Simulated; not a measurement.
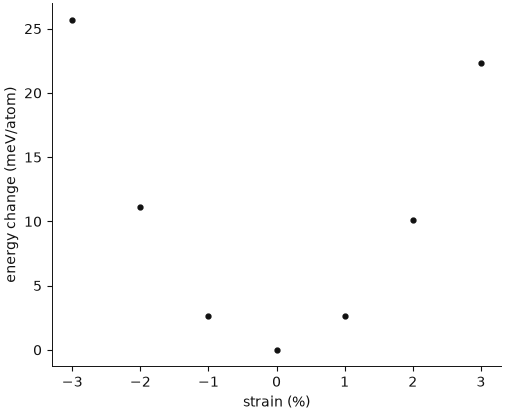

The figure shows the energy change against strain.

Computed with an electronic-structure code: energy, stress and cell of a relaxed crystal along a series of strains, atoms and what the cell freedom names relaxed within the symmetry; stress is positive in compression; plane waves with PAW datasets, Γ-centred k mesh; energies extrapolated to zero smearing. Level: PBEsol, no spin polarisation.

### For which of these solids was it computed?
A. HfN, Fm-3m (No. 225), 11.4 Å³/atom, strain kind clamped c
B. Zr₂Au, I4/mmm (No. 139), 20.5 Å³/atom, strain kind biaxial ab
C. Ti₂O, P-3m1 (No. 164), 11.9 Å³/atom, strain kind biaxial ab

C, Ti₂O: energy change from 0.00 meV/atom to 25.69 meV/atom. The others give: HfN, energy change from 0.00 meV/atom to 54.91 meV/atom; Zr₂Au, energy change from 0.00 meV/atom to 22.88 meV/atom.

For HfN, limits of the calculation: given cell holds a small stress on this mesh.

For Ti₂O, limits of the calculation: no spin polarisation, a magnetic state may lie lower.

Wall time of the runs with 3 to 6 atoms in the input: PBEsol single point (9 runs), 26 to 59 s each; PBEsol cell relaxation (12 runs), 1.8 to 3.4 min each. They ran on one thread of various AMD EPYC, Arm Neoverse and Intel Xeon processors. This isn't a like-for-like benchmark. The hosts were shared with other jobs. The program was a development build.
